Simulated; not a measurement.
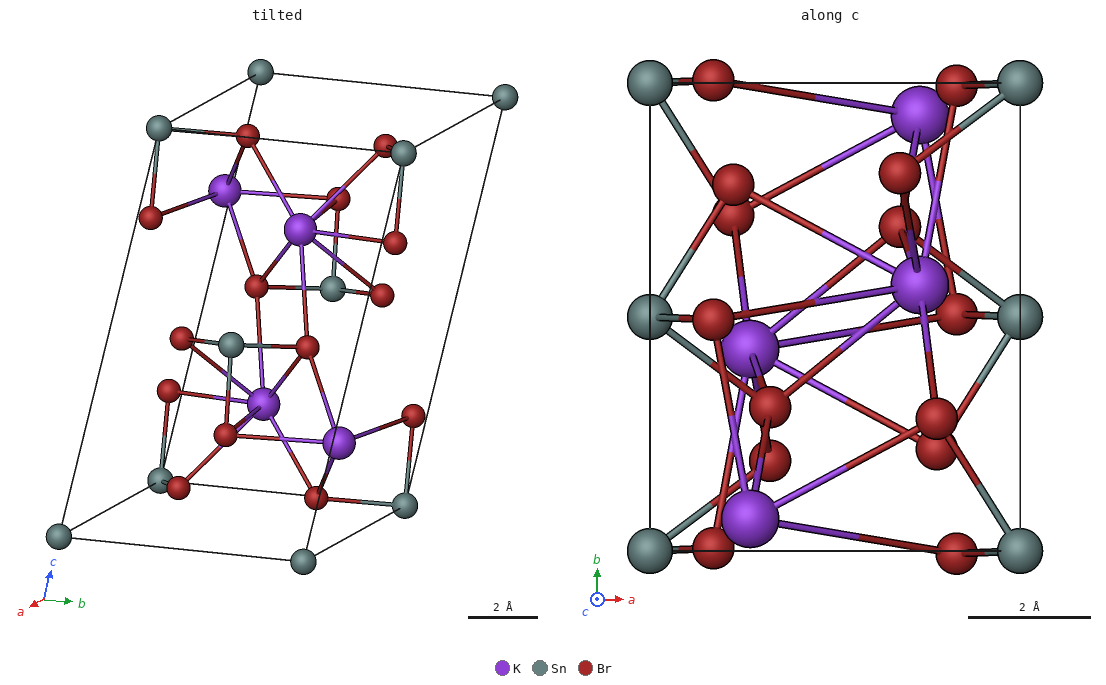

We look at a ball-and-stick model of the crystal slightly off an axis and along the c axis. One conventional unit cell is outlined, and atoms on its boundary appear in each equivalent place.

K$_{2}$SnBr$_{6}$, space group P2_1/c (No. 14), a = 7.448 Å, b = 7.726 Å, c = 12.858 Å, α = 90.00°, β = 124.86°, γ = 90.00°. The starting point was a structure listed in the Materials Project. Earlier steps of the study may have refined or changed the cell and positions. It was run through an electronic-structure code as a DFT input.

This one geometry was computed with an electronic-structure code (DFT, plane waves, PAW) at five levels of theory: PBE with spin-orbit coupling, HSE06, PBE0, r2SCAN and PBE. It was relaxed beforehand with r2SCAN.

How does the band gap change with the level of theory?

PBE with spin-orbit coupling: a gap of 1.79 eV, direct; PBE: a gap of 1.84 eV, indirect, though the smallest direct gap is only 3 meV larger; r2SCAN: a gap of 2.22 eV, indirect, though the smallest direct gap is only 2 meV larger; HSE06: a gap of 2.90 eV, indirect, though the smallest direct gap is only 4 meV larger; PBE0: a gap of 3.62 eV, indirect, though the smallest direct gap is only 5 meV larger.

Collect the results in a table.

| level | cutoff (eV) | k-mesh of the run's cell | gap (eV) | pressure (GPa) |
| --- | --- | --- | --- | --- |
| PBE with spin-orbit coupling | 420 | 4×4×4 | 1.79 | 1.2 |
| HSE06 | 420 | 2×2×2 | 2.90 | 0.1 |
| PBE0 | 420 | 2×2×2 | 3.62 | 0.1 |
| r2SCAN | 500 | 4×4×4 | 2.22 | 0.0 |
| PBE | 420 | 4×4×4 | 1.84 | 1.1 |

Gaps are taken on the k-mesh, the band path or extra points of each run.

Time and hardware: 5 timed runs behind this (inputs of 18 atoms) took 27 s to 2.3 min of wall time each (median 38 s), on one NVIDIA H100 GPU, with 4 threads of AMD EPYC 7R13 (Zen 3). Of these: r2SCAN single point, 37 s; PBE band structure, 38 s; HSE06 single point, 2.2 min; PBE0 single point, 2.3 min. This isn't a like-for-like benchmark. The hosts were shared, and the program was a development build.
